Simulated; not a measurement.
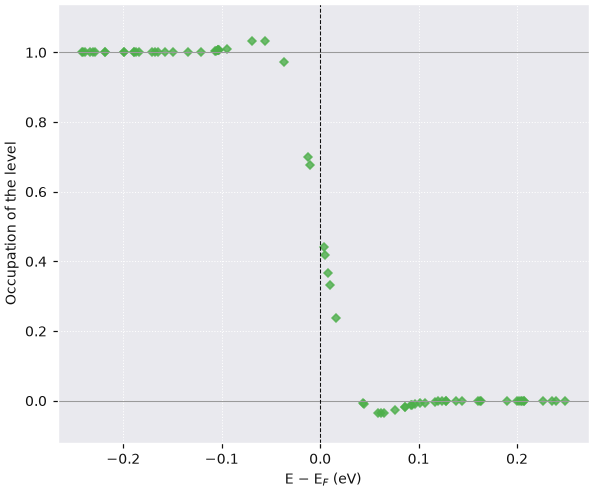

Occupations of the one-electron levels of the k mesh against their energy, from a run on Fe3Si, space group Fm-3m (No. 225), 4 atoms in the cell, with the program.

Which smearing scheme was used (Fermi-Dirac, Gaussian, Methfessel-Paxton or cold), and about what width?

Answer. Methfessel-Paxton smearing with a width of 0.05 eV. The occupations overshoot on both sides, up to 1.034 below the Fermi level and down to −0.035 above it; for the first-order scheme these extremes (±0.035) lie 1.22 widths, here 0.06 eV, from the Fermi level.

The run behind this (4 atoms in its input) took 38 s of wall time on one thread of AMD EPYC 7R13 (Zen 3), with a peak memory of 0.55 GiB. The host was shared, and the program was a development build.
